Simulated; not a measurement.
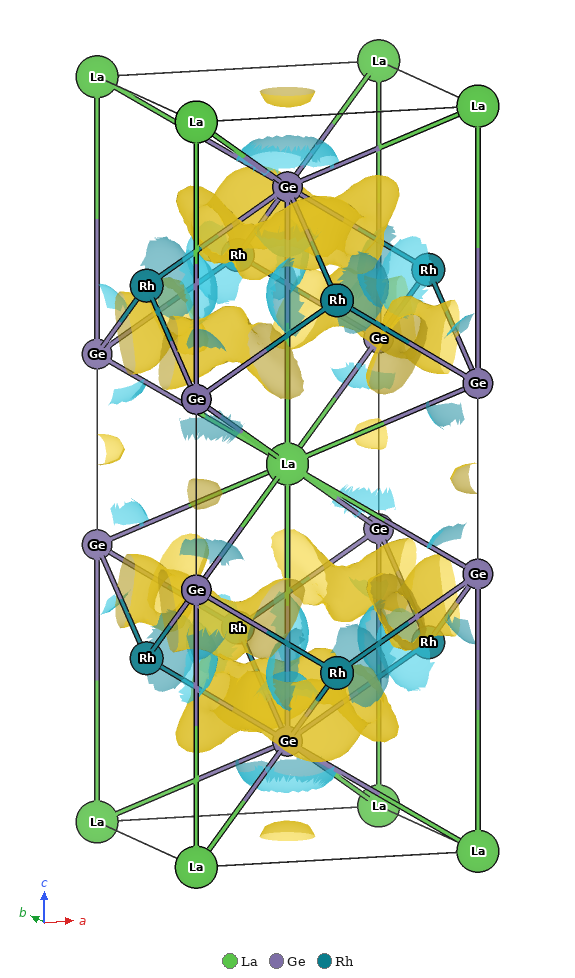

Figure 1: LaGe$_{2}$Rh$_{2}$. Bonding charge density, ρ(crystal) − Σ ρ(neutral atoms): yellow surfaces at +0.04 and cyan ones at −0.04 e/Å³, in the conventional cell seen slightly off an axis (the regions close to the nuclei are left out). Cores are masked to 1.0 Å (La), 0.8 Å (Ge) and 0.9 Å (Rh).

Space group I4/mmm; the calculation finds a residual pressure of about 2 GPa at this fixed cell. The cell comes from a database of computed structures, not from a measurement.

Level of theory: DFT PBE, scalar-relativistic, plane waves, PAW.

The plotted fields are those of the smooth pseudo-waves, so they aren't physical inside the PAW spheres.

The calculation's input:

```
crystal:
  lattice:
    - [0.0, -4.1942619228, 0.0]
    - [4.1942619228, 0.0, 0.0]
    - [-2.0971309614, 2.0971309614, 5.303591284]
  atoms:
    - { symbol: La, position: [0.0, 0.0, 0.0] }
    - { symbol: Ge, position: [0.62789118, 0.62789118, 0.25578236] }
    - { symbol: Ge, position: [0.37210882, 0.37210882, 0.74421764] }
    - { symbol: Rh, position: [0.75, 0.25, 0.5] }
    - { symbol: Rh, position: [0.25, 0.75, 0.5] }
basis:
  ecutwfc: 420
  fft_grid_basis: typed
kpoints:
  mp_grid: { grid: [10, 10, 10] }
hamiltonian:
  xc: pbe
  pseudopotentials: { kind: paw }
scf:
  occupations: { method: gaussian, width: 0.05 }
output:
  forces: true
  stress: true
  eigenvalues: true
  bader: true
  write_density: true
  volumetric_format: npy
  elf: true
```

Run with:

```sh
dft run input.yaml --threads 2 --pin off --max-ram 4096MiB --backend cpu --events-out ev --progress --plain --runs-dir out
```

The picture shows the conventional cell (a = 4.19 Å, b = 4.19 Å, c = 10.61 Å, α = 90.00°, β = 90.00°, γ = 90.00°).

**What does the deformation density say about the bonding?**

Ge–Rh (2.46 Å): Δρ is +0.07 e/Å³ at the midpoint.
Ge–Ge (2.71 Å): Δρ is +0.05 e/Å³ at the midpoint.
Rh–Rh (2.97 Å): Δρ is +0.04 e/Å³ at the midpoint.
Ge–La (3.26 Å): Δρ is −0.006 e/Å³ at the midpoint.
Over the whole cell, outside the masked cores, the largest gain, 0.07 e/Å³, lies 1.2 Å from a rhodium nucleus and 1.3 Å from a germanium one, and the largest loss lies at the edge of the masked core of Rh.
The rearranged charge, half the integral of |Δρ|, is about 0.21 e an atom.
Bader charges: La +1.47, Ge −0.12 and Rh −0.62 e. Among metals such charges hang on how the charge between the atoms is shared out.

Timing: the run behind this (5 atoms in its input) needed 59 s of wall time on 2 threads of Arm Neoverse N1, with a peak memory of 0.59 GiB. The host was shared, and the program was a development build.
